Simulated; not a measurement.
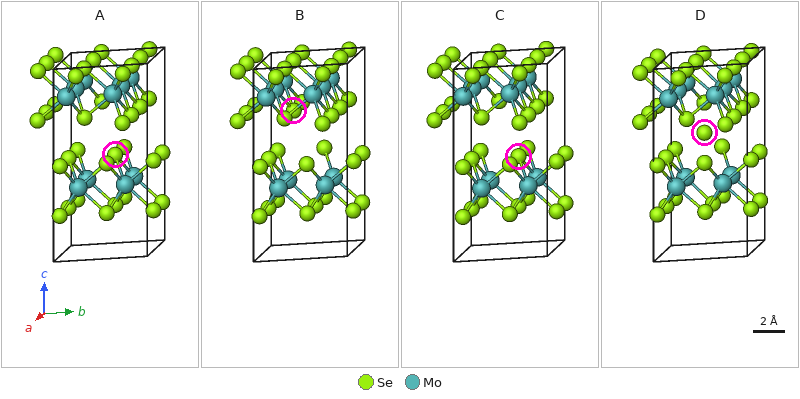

4 geometries from a converged minimum-energy path of a defect cell of composition Mo₈Se₁₅ with a Se vacancy (23 atoms in the cell), shuffled. A ball-and-stick model of the reduced simulation cell (origin moved), seen slightly off an axis. The moving atom is ringed, with any periodic copies. Lengths and directions refer to the drawn axes. Bonds to atoms that aren't drawn are left out.

Theory: DFT, PAW plane waves, PBE. Run with plane-wave cutoff 420 eV; k-point mesh 3 × 3 × 1; Gaussian smearing 0.1 eV; 5 movable images; climbing image; force threshold 0.1 eV/Å; iteration limit 40.

Q: One of them is the converged climbing image. Which?

A: D. In order along the path, whose images run from 0 to 6: B (image 1, +0.10 eV), D (image 3, +3.56 eV), A (image 5, +0.10 eV), C (image 6, 0.00 eV). It is a vacancy jump: a nearby atom moves into the empty site and leaves its own site empty. A Se atom travels furthest, 3.62 Å from end to end, roughly along [1 3 −2], on a path that bends up to 0.18 Å away from the straight line. At the highest image its nearest neighbour (Se) is 3.19 Å away, against 2.53 Å at the start, and the surrounding atoms stand up to 0.41 Å off the mean of their end positions.

Limits of the set-up: the periodic images lie only 6.6 Å apart, so the values are limited by the cell's size.

Cost: the run behind this (23 atoms in its input) took 26 min (wall time) on 4 threads of AMD EPYC 7R43 (Zen 3), with a peak memory of 4.1 GiB. Launch command: `dft run input.yaml --threads 4 --pin off --max-ram 8192MiB --backend cpu --events-out ev --progress --plain --runs-dir out`. The host was shared, so the time is rough. The program was a development build.
